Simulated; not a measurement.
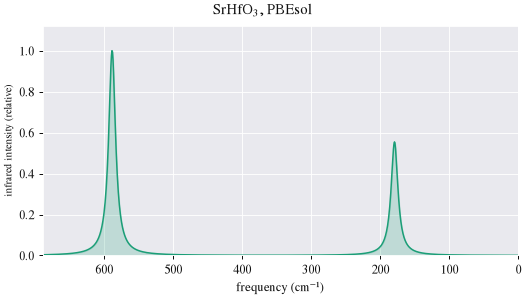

Figure. Infrared spectrum of the zone-centre phonons for SrHfO₃, space group Pm-3m (No. 221). Lines are broadened by Lorentzians of 12 cm⁻¹ full width; the spectrum is scaled to its strongest line. These are zero-field (TO) frequencies; inactive modes don't show. Modes with imaginary frequency are left out of the spectrum.

Three modes are imaginary, the softest at 58.8i cm⁻¹, so the structure is dynamically unstable. The strongest infrared line is at 588.3 cm⁻¹, followed by 179.3 (55 % of it).

Calculation: perturbation theory at the zone centre of a relaxed insulator, optical modes (intensities summed over a level), dielectric tensors and Born charges, a negative frequency is imaginary, spin-unpolarised plane waves. Level: PBEsol.

periodic directions 3; potentials PAW; wave cutoff 420 eV; k mesh 6×6×6.

Starting cell:
```
Sr Hf O
1.0
     4.10581    0.00000    0.00000
     0.00000    4.10581    0.00000
     0.00000    0.00000    4.10581
Sr Hf O
1 1 3
Direct
  0.50000 0.50000 0.50000
  0.00000 0.00000 0.00000
  0.00000 0.50000 0.00000
  0.00000 0.00000 0.50000
  0.50000 0.00000 0.00000
```

Input of the run:
```
crystal:
  lattice:
    - [4.1058081856, 0.0, 0.0]
    - [0.0, 4.1058081856, 0.0]
    - [0.0, 0.0, 4.1058081856]
  atoms:
    - { symbol: Sr, position: [0.5, 0.5, 0.5] }
    - { symbol: Hf, position: [0.0, 0.0, 0.0] }
    - { symbol: O, position: [0.0, 0.5, 0.0] }
    - { symbol: O, position: [0.0, 0.0, 0.5] }
    - { symbol: O, position: [0.5, 0.0, 0.0] }
kpoints:
  mp_grid: { grid: [6, 6, 6] }
hamiltonian:
  xc: pbesol
scf:
  occupations: { method: fixed }
phonons:
  method: dfpt
  dielectric: true
  qpoints: [[0, 0, 0]]
  rigid_motions: translations
```

Command:
```bash
dft run input.yaml --threads 4 --pin off --max-ram 6451MiB --backend cpu --events-out ev --progress --plain --runs-dir out
```

Run time: the PBEsol phonon run behind this took 17 s (wall time) on 4 threads of AMD EPYC 9R45 (Zen 5), with a peak memory of 1.1 GiB. The host was shared, so the time is rough. The program was a development build.
